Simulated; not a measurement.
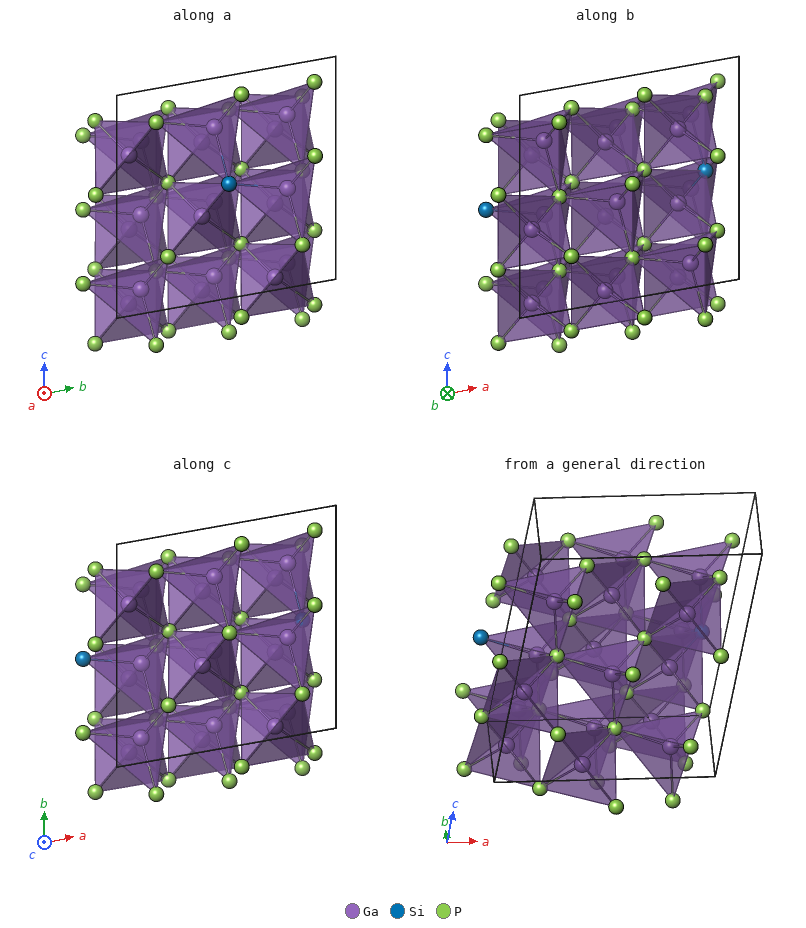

We look at a polyhedral model of the crystal along the a axis, along the b axis, along the c axis and from a general direction. Thin lines show the simulation cell, with boundary atoms drawn in all their periodic places. Some atoms of the next cells are drawn as well.

The composition is Ga18SiP17.

Q: What lies around P?

A: Each P has four Ga in a tetrahedral arrangement.

Q: What kind of network do the bonds form?

A: The bonds build a three-dimensional framework.

Provenance: a structure listed in the Materials Project, repeated into a supercell with a point defect put in. The atoms were relaxed in a fixed cell with the program, DFT PBE, scalar-relativistic, plane waves, PAW.

Timing: the PBE relaxation behind this (36 atoms in its input) took 4.7 min on 4 threads of Intel Xeon Platinum 8259CL (Skylake/Cascade Lake), with a peak memory of 3.2 GiB. The host was shared, so the time is rough. The program was a development build.
